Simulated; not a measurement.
Run report: Cd, single-point calculation (part 2 of 2)

The same run, continued: Cd (slab, 10 atoms in the cell); DFT PBEsol, scalar-relativistic, plane waves, PAW, no spin polarisation; cutoff 420 eV, 20×11×1 k-mesh, Gaussian smearing of 0.1 eV. The structure derives from an entry of the Crystallography Open Database. It belongs to a series of runs on one base structure; here: clean surface.

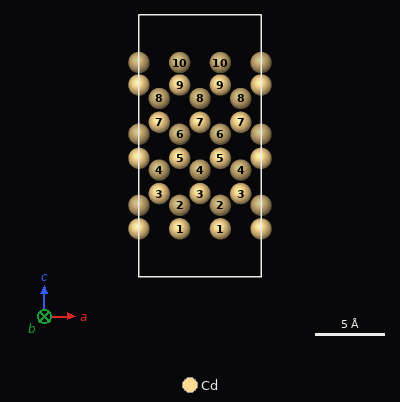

Fig. 1: The structure (spheres-only view of the 3 × 1 repeat of the cell, with the vacuum cut short, along the b axis; atoms are numbered from 1 in the order of the input).

Output, continued:
```
  k-point 1: bands = ["-99.6381", "-99.6327", "-99.6252", "-99.6158", "-99.5746", "-99.5644", "-99.5018", "-99.4286", "-99.2293", "-99.2162", "-60.7283", "-60.7260", "-60.7204", "-60.7068", "-60.7026", "-60.7020", "-60.7013", "-60.6947", "-60.6923", "-60.6886", "-60.6864", "-60.6815", "-60.6559", "-60.6556", "-60.6465", "-60.6376", "-60.6321", "-60.6302", "-60.5873", "-60.5832", "-60.5571", "-60.5127", "-60.5125", "-60.4843", "-60.3220", "-60.3172", "-60.3068", "-60.3043", "-60.2776", "-60.2666", "-6.5589", "-6.4146", "-6.3739", "-6.3428", "-6.2690", "-6.1755", "-6.1674", "-6.0827", "-6.0098", "-5.9737", "-5.9477", "-5.9232", "-5.8518", "-5.7934", "-5.7621", "-5.7452", "-5.7343", "-5.7175", "-5.6898", "-5.6411", "-5.6106", "-5.5790", "-5.5625", "-5.5231", "-5.4871", "-5.4581", "-5.4437", "-5.4304", "-5.4192", "-5.3668", "-5.3547", "-5.3449", "-5.3058", "-5.3057", "-5.2053", "-5.1794", "-5.1496", "-5.1285", "-5.1142", "-5.0788", "-5.0747", "-5.0733", "-5.0286", "-5.0113", "-4.9911", "-4.9425", "-4.9268", "-4.8608", "-4.8436", "-4.7639", "-4.7522", "-4.4613", "-3.3094", "-1.8694", "-0.4355", "-0.3472", "0.3458", "1.0296", "1.5786", "1.8989", "2.2985", "2.6881", "3.1941", "3.4294", "4.2728", "4.8803", "5.3635", "6.4300", "6.4696", "6.9626", "7.5396", "7.7058", "8.0807", "8.6473", "8.7140", "9.1004", "9.8323", "10.2104", "10.4371", "10.5010"]
  k-point 2: bands = ["-99.6381", "-99.6327", "-99.6252", "-99.6158", "-99.5746", "-99.5644", "-99.5018", "-99.4286", "-99.2293", "-99.2162", "-60.7284", "-60.7262", "-60.7194", "-60.7073", "-60.7027", "-60.7020", "-60.7013", "-60.6947", "-60.6923", "-60.6886", "-60.6864", "-60.6815", "-60.6560", "-60.6556", "-60.6465", "-60.6376", "-60.6321", "-60.6302", "-60.5873", "-60.5832", "-60.5571", "-60.5128", "-60.5125", "-60.4843", "-60.3220", "-60.3172", "-60.3068", "-60.3043", "-60.2776", "-60.2666", "-6.5446", "-6.4112", "-6.3625", "-6.3477", "-6.2614", "-6.1864", "-6.1767", "-6.0966", "-6.0159", "-5.9890", "-5.9601", "-5.9224", "-5.8563", "-5.8538", "-5.8014", "-5.7688", "-5.7367", "-5.7285", "-5.7138", "-5.6961", "-5.5698", "-5.5468", "-5.5374", "-5.5066", "-5.4952", "-5.4417", "-5.4363", "-5.4257", "-5.3706", "-5.3404", "-5.3379", "-5.3339", "-5.2853", "-5.2545", "-5.1812", "-5.1600", "-5.1368", "-5.1237", "-5.0931", "-5.0891", "-5.0627", "-5.0440", "-5.0433", "-5.0011", "-4.9772", "-4.9432", "-4.9264", "-4.8601", "-4.8450", "-4.7633", "-4.7530", "-4.3163", "-3.1835", "-1.7813", "-1.2967", "-0.6946", "-0.1047", "0.4223", "1.7268", "2.0972", "2.7602", "2.9531", "3.5001", "3.5977", "4.5737", "5.3766", "5.6978", "5.9805", "6.8200", "7.0891", "7.6611", "7.8411", "8.5798", "8.6458", "8.9224", "9.1252", "9.5097", "10.1814", "10.4711", "10.5941"]
  k-point 65: bands = ["-99.6360", "-99.6306", "-99.6232", "-99.6138", "-99.5725", "-99.5623", "-99.4998", "-99.4266", "-99.2272", "-99.2142", "-60.7391", "-60.7300", "-60.7286", "-60.7266", "-60.7121", "-60.7114", "-60.7102", "-60.7079", "-60.7030", "-60.6996", "-60.6959", "-60.6859", "-60.6669", "-60.6650", "-60.6543", "-60.6534", "-60.6449", "-60.6350", "-60.5923", "-60.5854", "-60.5806", "-60.5198", "-60.5101", "-60.5101", "-60.3194", "-60.3145", "-60.3132", "-60.3042", "-60.3023", "-60.3016", "-6.4023", "-6.3883", "-6.3853", "-6.3700", "-6.1980", "-6.1920", "-6.1612", "-6.1545", "-6.1507", "-6.1219", "-6.0638", "-6.0461", "-6.0052", "-5.9800", "-5.9438", "-5.9082", "-5.7499", "-5.7370", "-5.5846", "-5.5738", "-5.5445", "-5.5202", "-5.4438", "-5.4396", "-5.4105", "-5.4092", "-5.3461", "-5.3326", "-5.3155", "-5.2975", "-5.2083", "-5.2001", "-5.1819", "-5.1799", "-5.0857", "-5.0621", "-5.0455", "-5.0329", "-5.0200", "-4.9954", "-4.9752", "-4.9317", "-4.9069", "-4.8878", "-4.8562", "-4.8456", "-4.8287", "-4.7750", "-4.6328", "-4.6209", "0.9349", "0.9658", "1.3479", "1.3925", "1.4476", "1.7073", "1.7202", "2.0479", "2.6992", "2.9402", "3.1858", "3.4439", "4.0787", "4.4543", "4.4882", "4.6419", "5.5073", "5.7513", "6.2079", "6.2518", "7.3049", "7.5325", "8.3985", "8.4819", "9.0280", "9.2126", "10.0404", "10.2341", "10.6906", "10.7869"]
--- Band densities, each state counted as filled ---
  window                                       electrons  max residual (eV)  cut levels
  e_range: [-2, -1]                             3.527273             3.5e-9           0
  e_range: [-1, -0.5]                           1.790909             3.2e-9           0
  e_range: [-0.5, -0.25]                        1.009091             3.5e-9           0
  e_range: [-0.25, 0]                           1.118182             5.6e-9           0
  e_range: [0, 0.25]                            0.872727             3.9e-6           0
  e_range: [0.25, 0.5]                          1.136364             3.5e-6           0
  e_range: [0.5, 1]                             1.909091             3.4e-6           0
  e_range: [1, 1.5]                             1.963636             3.5e-6           0
```

File band_densities.tsv:
```
# window	n_electrons	max_residual_ev	n_cut_levels
# fermi_ev = 3.214942
# range_zeros_ev = 3.214942
# range_zeros_ev: from where a range's energies are measured, in spin up and in spin down where the run solves two channels
e_range_-2_-1	3.527273	3.509e-9	0
e_range_-1_-0.5	1.790909	3.227e-9	0
e_range_-0.5_-0.25	1.009091	3.467e-9	0
e_range_-0.25_0	1.118182	5.625e-9	0
e_range_0_0.25	0.872727	3.913e-6	0
e_range_0.25_0.5	1.136364	3.484e-6	0
e_range_0.5_1	1.909091	3.417e-6	0
e_range_1_1.5	1.963636	3.475e-6	0
```

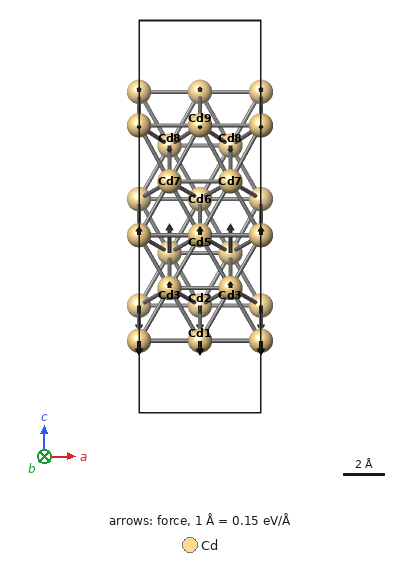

Fig. 2: Forces on the atoms as black arrows (ball-and-stick view of the 2 × 1 repeat of the cell, with the vacuum cut short, along the b axis; atoms are numbered from 1 in the order of the input); the smallest are left out. The largest act on Cd4 (0.22 eV/Å); Cd2 (0.19 eV/Å); Cd1 (0.11 eV/Å); Cd5 (0.07 eV/Å). The geometry is not a stationary point of this energy.

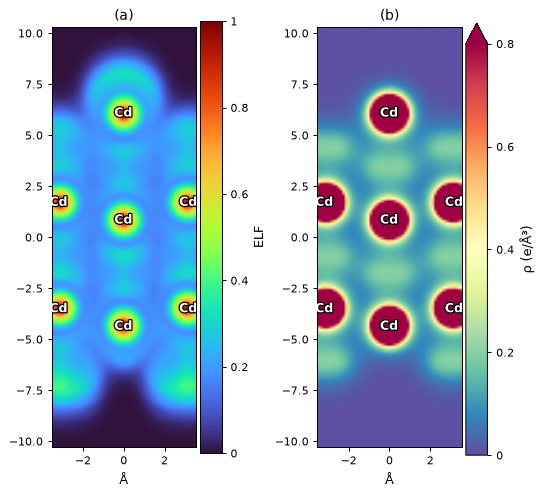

Fig. 3: (a) ELF; (b) valence pseudo-density on the (110) plane of the calculation cell, a cut from vacuum to vacuum. The plane passes through Cd nuclei. Cd–Cd (3.29 Å): ρ at the midpoint is about 0.12 e/Å³; the ELF is about 0.20 at the midpoint; no localised pair between them. The density dies away to nearly zero in the vacuum. The strong features right at Cd lie inside the PAW spheres (semicore, d or f shells) and say nothing about bonding. The plotted fields are those of the smooth pseudo-waves, so they aren't physical inside the PAW spheres.

The run was set up as follows.

The input:
```yaml
crystal:
  lattice:
    - [2.97887251, 0.0, 0.0]
    - [0.0, 5.61765, 0.0]
    - [0.0, 0.0, 32.0389696974]
  atoms:
    - { symbol: Cd, position: [0.0, 0.25, 0.3121198994] }
    - { symbol: Cd, position: [0.0, 0.75, 0.3657999242] }
    - { symbol: Cd, position: [0.5, 0.25, 0.3926399412] }
    - { symbol: Cd, position: [0.5, 0.75, 0.4463199659] }
    - { symbol: Cd, position: [0.0, 0.25, 0.473159983] }
    - { symbol: Cd, position: [0.0, 0.75, 0.5282531209] }
    - { symbol: Cd, position: [0.5, 0.25, 0.5553715004] }
    - { symbol: Cd, position: [0.5, 0.75, 0.6097939792] }
    - { symbol: Cd, position: [0.0, 0.25, 0.6406934468] }
    - { symbol: Cd, position: [0.0, 0.75, 0.6918647258] }
basis:
  ecutwfc: 420.0
  fft_grid_basis: typed
kpoints:
  mp_grid: { grid: [20, 11, 1] }
hamiltonian:
  xc: pbesol
scf:
  occupations: { method: gaussian, width: 0.1 }
output:
  forces: true
  eigenvalues: true
  band_densities:
    - { e_range: [-2.0, -1.0] }
    - { e_range: [-1.0, -0.5] }
    - { e_range: [-0.5, -0.25] }
    - { e_range: [-0.25, 0.0] }
    - { e_range: [0.0, 0.25] }
    - { e_range: [0.25, 0.5] }
    - { e_range: [0.5, 1.0] }
    - { e_range: [1.0, 1.5] }
  band_residual_tolerance: 1.0e-05
  write_potential: true
  elf: true
  write_density: true
  volumetric_format: npy
efield:
  axis: 3
  dipole_correction: true
  ramp_width: 0.04
checkpoint:
  read: start.run
  write: ck
  compress: false
  write_wavefunctions: false
  write_every: 100000
```

Launch command:
```bash
dft run input.yaml --threads 2 --pin off --max-ram 4423MiB --backend cpu --events-out ev --progress --plain --runs-dir out
```

Results in brief:

| quantity | value |
| --- | --- |
| outcome | converged |
| electrons treated | 200 |
| free energy | −81838.6900 eV |
| work function, top face | 4.36 eV |
| work function, bottom face | 4.36 eV |
| Fermi energy | 3.215 eV |
| gap on the k-point mesh | none (metallic) |
| work function (upper face) | 4.36 eV |
| largest force (length of the vector) | 0.218 eV/Å |
| hardware | 2 threads of Intel Xeon @ 2.50GHz (Skylake/Cascade Lake), 189 GiB of memory available, shared host |
| wall time | 9.4 min (CPU time 18 min) |
| peak memory | 2.7 GiB |

Notes:

Notes on the run: the exchange-correlation potential is rough where the density is thin.
